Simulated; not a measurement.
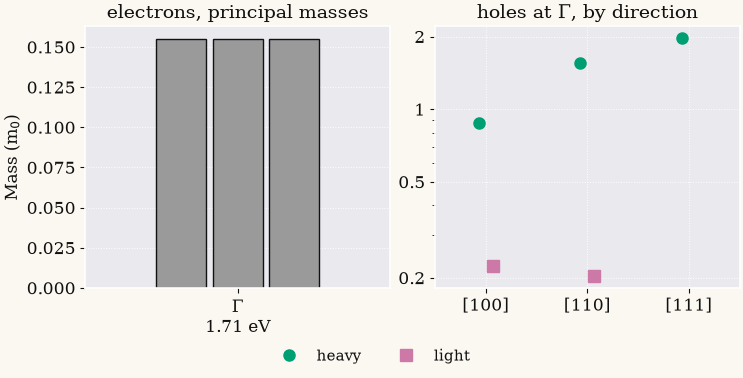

Effective masses at the band extrema of zincblende GaN, space group F-43m, 2 atoms in the primitive cell, in a cell relaxed beforehand (cubic a = 4.498 Å), in units of the free-electron mass, from finite differences of the levels. Left, the three principal masses of each conduction valley, with its energy above the valence top; right, the masses of the bands that meet at the valence top. The light hole along [111] is left out. Each mass comes from the mean inverse mass of a pair of spin states, which spin-orbit coupling splits away from the extremum where the crystal has no centre of inversion.

PBEsol, all-electron LAPW, spin-orbit coupling, no magnetisation, 10×10×10 k mesh, fixed occupations.

Hole masses: heavy 0.88 and light 0.223 along [100], heavy 1.97 along [111].

Question: Estimate the light-hole mass along [111] from the Luttinger form.

Answer: Along [100] the inverse masses are γ1 ∓ 2γ2, so γ1 = 2.81 and γ2 = 0.84. Along [111] they are γ1 ∓ 2γ3 and add up to 2γ1, which gives a light mass of 0.196. The run gives 0.199, and γ3 = 1.13.

Question: What are the masses of the lowest valley?

Answer: It lies at Γ, 1.71 eV above the valence top, and is isotropic with m* = 0.155.

Not shown: a further valence band at Γ, 0.012 eV under the top.

LDA, GGA and most meta-GGA functionals understate gaps. The usual form of GaN is wurtzite. An understated gap makes light masses too light.

Timing: a run of the calculation behind this (2 atoms in its input) needed 27 s (wall time) on 2 threads of Arm Neoverse V1, with a peak memory of 0.43 GiB. The command was `dft run input.yaml --threads 2 --pin off --max-ram 5120MiB --backend cpu --events-out ev --progress --plain --runs-dir out`. The host was shared with other jobs. The program was a development build.
